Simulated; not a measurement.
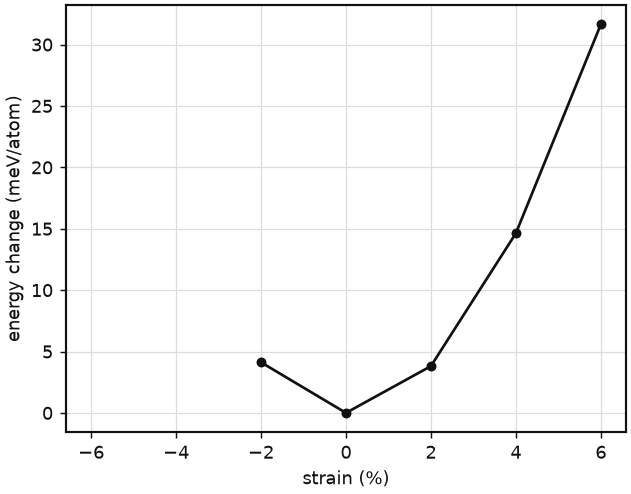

The plot gives the computed energy change against strain for MgH₂O₂, space group P-3m1 (No. 164).

Cell as given: a = 3.191 Å, b = 3.191 Å, c = 4.827 Å, α = 90.00°, β = 90.00°, γ = 120.00°; 5 atoms.

Method: energy, stress and cell of a relaxed crystal along a series of strains, atoms and what the cell freedom names relaxed within the symmetry; plane waves with PAW datasets, Γ-centred k mesh; energies extrapolated to zero smearing. Level: PBE, no spin polarisation.

- wave cutoff: 420 eV
- k mesh: 12×12×6
- occupations: Gaussian
- smearing width: 0.02 eV
- strain kind: biaxial in the ab plane
- cell freedom: length and tilt of c free

The points at strain −6 % and −4 % are left out of the plot. What values does the calculation give there?

```tsv
strain (%)	energy change (meV/atom)
-6	40.98
-4	17.39
```

Keep in mind: weakly bound, no dispersion correction.

Wall time of the runs with 5 atoms in the input: PBE single point, 1.6 s; PBE cell relaxation (6 runs), 13 to 20 s each. They ran on one thread of Intel Xeon 6975P-C (Granite Rapids). This isn't a like-for-like benchmark. The hosts were shared, so the times are rough. The program was a development build.
